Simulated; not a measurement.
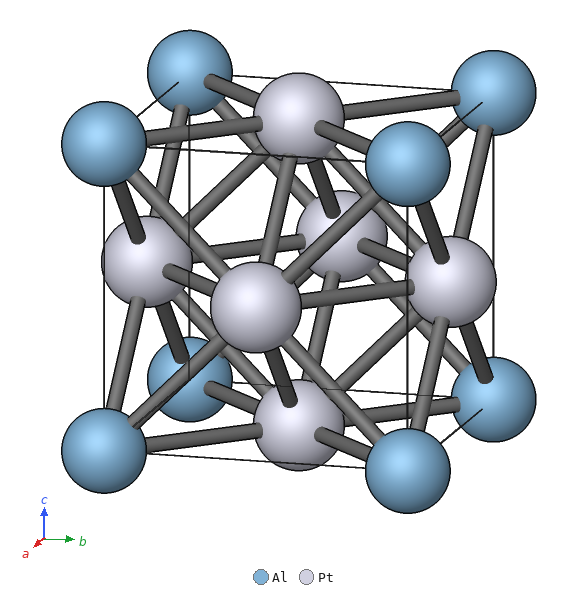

Ball-and-stick drawing of the structure, looking slightly off an axis. The conventional unit cell is outlined; an atom on or near a face, edge or corner is repeated at each equivalent position. Cell: a = 3.92 Å, b = 3.92 Å, c = 3.92 Å, α = 90.00°, β = 90.00°, γ = 90.00°.

Its origin is a structure listed in the Materials Project. Earlier steps of the study may have refined or changed the cell and positions. A calculation with the program used it as input.

Summary of the structure:

It has the composition AlPt3. The lattice is primitive cubic and the space group Pm-3m (No. 221). Type of structure: Cu₃Au (L1₂) type. One cell contains 1 Al, 3 Pt, 4 atoms in all. The coordination shell of Al holds twelve Pt in a cuboctahedral arrangement at about 2.8 Å. Each Pt has eight Pt and four Al in a cuboctahedral arrangement (about 2.8 Å to Pt, 2.8 Å to Al). The bonds build a three-dimensional framework.

Level of theory and settings: DFT PBE, scalar-relativistic, plane waves, PAW, wavefunction cutoff 420 eV, k-points about 0.16 Å⁻¹ apart, Gaussian smearing of 0.1 eV, no spin polarisation.

What is the electronic character?

No gap: in this calculation bands cross the Fermi level.

State the Bader charges by element.

Al +2.03 e; Pt -0.68 e.

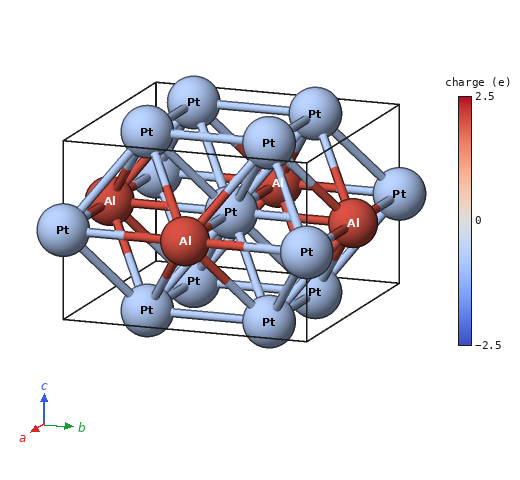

The atoms coloured by those charges. The run's cell of 8 atoms is drawn, so axes and origin can differ from the first picture.

Is the structure relaxed at this level of theory?

Yes. All forces vanish to within 0.01 eV/Å. The pressure is 0.0 GPa, close to zero.

Timing: the PBE single point behind this (8 atoms in its input) needed 3 min on one thread of Arm Neoverse V2, with a peak memory of 1 GiB. The command was `dft run input.yaml --threads 1 --pin off --max-ram 2560MiB --backend cpu --events-out ev --progress --plain --runs-dir out`. The host was shared with other jobs. The program was a development build.
